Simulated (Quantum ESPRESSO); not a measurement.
# Ag (P6_3/mmc) in Quantum ESPRESSO: equation of state, part 2 of 2

Quantum ESPRESSO 7.5.

### 3 Single point, PBEsol, 17.09 Å³/atom

pw.in reads:

```
&CONTROL
  calculation = 'scf'
  prefix = 'pwscf'
  outdir = './tmp'
  pseudo_dir = './pseudo'
  tprnfor = .true.
  tstress = .true.
  disk_io = 'nowf'
/
&SYSTEM
  ibrav = 0
  nat = 2
  ntyp = 1
  ecutwfc = 56
  ecutrho = 448
  nbnd = 27
  occupations = 'smearing'
  smearing = 'fd'
  degauss = 0.00367493
/
&ELECTRONS
  conv_thr = 4d-10
  electron_maxstep = 120
  mixing_beta = 0.5
/
ATOMIC_SPECIES
Ag   107.8682 ag_pbesol_v1.4.uspp.F.UPF
CELL_PARAMETERS angstrom
   2.8904005511    0.0000000000    0.0000000000
  -1.4452002756    2.5031603044    0.0000000000
   0.0000000000    0.0000000000    4.7252623344
ATOMIC_POSITIONS crystal
Ag     0.6666666667    0.3333333333    0.7500000000
Ag     0.3333333333    0.6666666667    0.2500000000
K_POINTS automatic
10 10 6 0 0 0
```

Potentials or basis: GBRV 1.5 PBEsol.

Launch:

```
$ OMP_NUM_THREADS=1 mpirun -n 2 pw.x -nk 2 -in pw.in > pw.out
```

Wall time 15 s (2 MPI ranks of Arm Neoverse V2, shared host); peak memory 0.26 GiB.

The run converged. Its results:

| Item | Value |
| --- | --- |
| Free energy | -8042.3733 eV |
| Pressure | -2.7 GPa |
| Band gap on the k mesh | none (metal or under the smearing width) |

### 4 Single point, PBEsol, 17.45 Å³/atom

pw.in, as its differences from that of step 3:

```diff
@@ -28,5 +28,5 @@
 CELL_PARAMETERS angstrom
-   2.8904005511    0.0000000000    0.0000000000
-  -1.4452002756    2.5031603044    0.0000000000
-   0.0000000000    0.0000000000    4.7252623344
+   2.9103349780    0.0000000000    0.0000000000
+  -1.4551674890    2.5204240244    0.0000000000
+   0.0000000000    0.0000000000    4.7578513803
 ATOMIC_POSITIONS crystal
```

Launch:

```
$ OMP_NUM_THREADS=1 mpirun -n 2 pw.x -nk 2 -in pw.in > pw.out
```

It took 19 s on 2 MPI ranks of Arm Neoverse V2, shared host; peak memory 0.26 GiB.

It converged, with:

```yaml
Free_energy: -8042.3591 eV
Pressure: -4.7 GPa
Band_gap_on_the_k_mesh: none (metal or under the smearing width)
```

### 5 Single point, PBEsol, 17.81 Å³/atom

pw.in, as its differences from that of step 4:

```diff
@@ -28,5 +28,5 @@
 CELL_PARAMETERS angstrom
-   2.9103349780    0.0000000000    0.0000000000
-  -1.4551674890    2.5204240244    0.0000000000
-   0.0000000000    0.0000000000    4.7578513803
+   2.9300000000    0.0000000000    0.0000000000
+  -1.4650000000    2.5374544331    0.0000000000
+   0.0000000000    0.0000000000    4.7900000000
 ATOMIC_POSITIONS crystal
```

Potentials or basis: GBRV 1.5 PBEsol.

Launch:

```
$ OMP_NUM_THREADS=1 mpirun -n 2 pw.x -nk 2 -in pw.in > pw.out
```

pw.out:

```text
This program is part of the open-source Quantum ESPRESSO suite
     for quantum simulation of materials; please cite
[... 10 lines left out ...]
     a serial algorithm will be used

     G-vector sticks info
     --------------------
     sticks:   dense  smooth     PW     G-vecs:    dense   smooth      PW
     Sum         955     475    151                38563    13573    2297

     Using Slab Decomposition

     bravais-lattice index     =            0
     lattice parameter (alat)  =       5.5369  a.u.
     unit-cell volume          =     240.3245 (a.u.)^3
     number of atoms/cell      =            2
     number of atomic types    =            1
     number of electrons       =        38.00
     number of Kohn-Sham states=           27
     kinetic-energy cutoff     =      56.0000  Ry
     charge density cutoff     =     448.0000  Ry
[... 338 lines left out ...]

   -75.5223 -75.5223 -39.0939 -39.0939 -39.0016 -39.0016 -38.9967 -38.9967
    10.2267  10.2267  10.8510  10.8510  12.4058  12.4058  13.1710  13.1710
    13.4225  13.4225  16.9717  16.9717  20.5438  20.5438  29.5004  29.5004
    30.1377  30.1377  32.6705
[... 220 lines left out ...]
   -75.5213 -75.5213 -39.0748 -39.0748 -39.0397 -39.0397 -38.9907 -38.9907
    10.7995  10.7995  11.2904  11.2904  11.7780  11.7780  12.3319  12.3319
    13.2834  13.2834  19.2267  19.2267  22.1129  22.1129  22.4472  22.4472
    31.8733  31.8733  34.4106

     the Fermi energy is    16.1871 ev

!    total energy              =    -591.10082714 Ry
     estimated scf accuracy    <          3.2E-11 Ry
     smearing contrib. (-TS)   =      -0.00041190 Ry
     internal energy E=F+TS    =    -591.10041524 Ry

     The total energy is F=E-TS. E is the sum of the following terms:
     one-electron contribution =    -258.20667101 Ry
     hartree contribution      =     147.03894127 Ry
     xc contribution           =     -57.35773473 Ry
     ewald contribution        =    -422.57495078 Ry

     convergence has been achieved in   9 iterations

     Forces acting on atoms (cartesian axes, Ry/au):

     atom    1 type  1   force =     0.00000000    0.00000000    0.00000000
     atom    2 type  1   force =     0.00000000    0.00000000    0.00000000

     Total force =     0.000000     Total SCF correction =     0.000000

     Computing stress (Cartesian axis) and pressure

          total   stress  (Ry/bohr**3)                   (kbar)     P=      -64.66
  -0.00042575  -0.00000000  -0.00000000          -62.63       -0.00       -0.00
  -0.00000000  -0.00042575   0.00000000           -0.00      -62.63        0.00
  -0.00000000   0.00000000  -0.00046715           -0.00        0.00      -68.72

=------------------------------------------------------------------------------=
   JOB DONE.
=------------------------------------------------------------------------------=
```

Wall time 19 s (2 MPI ranks of Arm Neoverse V2, shared host); peak memory 0.26 GiB.

What came out:

```
Free energy            : -8042.3365 eV
Pressure               : -6.5 GPa
Band gap on the k mesh : none (metal or under the smearing width)
```

### 6 Single point, PBEsol, 18.16 Å³/atom

pw.in, as its differences from that of step 5:

```diff
@@ -28,5 +28,5 @@
 CELL_PARAMETERS angstrom
-   2.9300000000    0.0000000000    0.0000000000
-  -1.4650000000    2.5374544331    0.0000000000
-   0.0000000000    0.0000000000    4.7900000000
+   2.9494045390    0.0000000000    0.0000000000
+  -1.4747022695    2.5542592568    0.0000000000
+   0.0000000000    0.0000000000    4.8217227788
 ATOMIC_POSITIONS crystal
```

Potentials or basis: GBRV 1.5 PBEsol.

Launch:

```
$ OMP_NUM_THREADS=1 mpirun -n 2 pw.x -nk 2 -in pw.in > pw.out
```

It took 19 s on 2 MPI ranks of Arm Neoverse V2, shared host; peak memory 0.26 GiB.

The run converged. Its results:

| Property | Result |
| --- | --- |
| Free energy | -8042.3065 eV |
| Pressure | -8.0 GPa |
| Band gap on the k mesh | none (metal or under the smearing width) |

### 7 Single point, PBEsol, 18.52 Å³/atom

pw.in, as its differences from that of step 6:

```diff
@@ -28,5 +28,5 @@
 CELL_PARAMETERS angstrom
-   2.9494045390    0.0000000000    0.0000000000
-  -1.4747022695    2.5542592568    0.0000000000
-   0.0000000000    0.0000000000    4.8217227788
+   2.9685570532    0.0000000000    0.0000000000
+  -1.4842785266    2.5708458207    0.0000000000
+   0.0000000000    0.0000000000    4.8530335443
 ATOMIC_POSITIONS crystal
```

Launch:

```
$ OMP_NUM_THREADS=1 mpirun -n 2 pw.x -nk 2 -in pw.in > pw.out
```

Wall time 19 s (2 MPI ranks of Arm Neoverse V2, shared host); peak memory 0.28 GiB.

The run converged. Its results:

```
Free energy            : -8042.2703 eV
Pressure               : -9.3 GPa
Band gap on the k mesh : none (metal or under the smearing width)
```

### 8 Single point, PBEsol, 18.87 Å³/atom

pw.in, as its differences from that of step 7:

```diff
@@ -28,5 +28,5 @@
 CELL_PARAMETERS angstrom
-   2.9685570532    0.0000000000    0.0000000000
-  -1.4842785266    2.5708458207    0.0000000000
-   0.0000000000    0.0000000000    4.8530335443
+   2.9874655697    0.0000000000    0.0000000000
+  -1.4937327848    2.5872210763    0.0000000000
+   0.0000000000    0.0000000000    4.8839454194
 ATOMIC_POSITIONS crystal
```

Launch:

```
$ OMP_NUM_THREADS=1 mpirun -n 2 pw.x -nk 2 -in pw.in > pw.out
```

Run time: 20 s. Hardware: 2 MPI ranks of Arm Neoverse V2, shared host; peak memory 0.28 GiB.

Results (log left out):

```
Free energy            : -8042.2285 eV
Pressure               : -10.4 GPa
Band gap on the k mesh : none (metal or under the smearing width)
```

### 9 Equation of state, PBEsol

Potentials or basis: GBRV 1.5 PBEsol.

This step only gathers the single runs of the series.

Results:

| Property | Result |
| --- | --- |
| Equilibrium volume | 16.76 Å³/atom (rough: see the caveat) |
| Bulk modulus at fixed shape and positions | 117 GPa (rough) |

Energy against volume, from the lowest point:
```
volume (Å³/atom)  energy (meV/atom)
          16.738               0.00
          17.094               2.27
          17.450               9.36
          17.806              20.68
          18.162              35.67
          18.518              53.79
          18.875              74.64
```

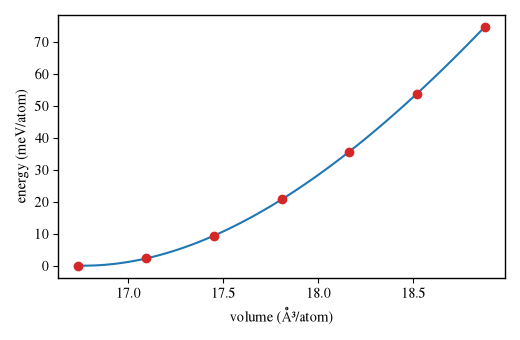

The points and the Birch-Murnaghan fit.

Caveat: the fit and the pressures disagree, or the minimum lies at the end of the range; the cell was scaled at fixed shape and fractional positions, which overstates the stiffness of a crystal with free parameters, most of all of layers and chains.
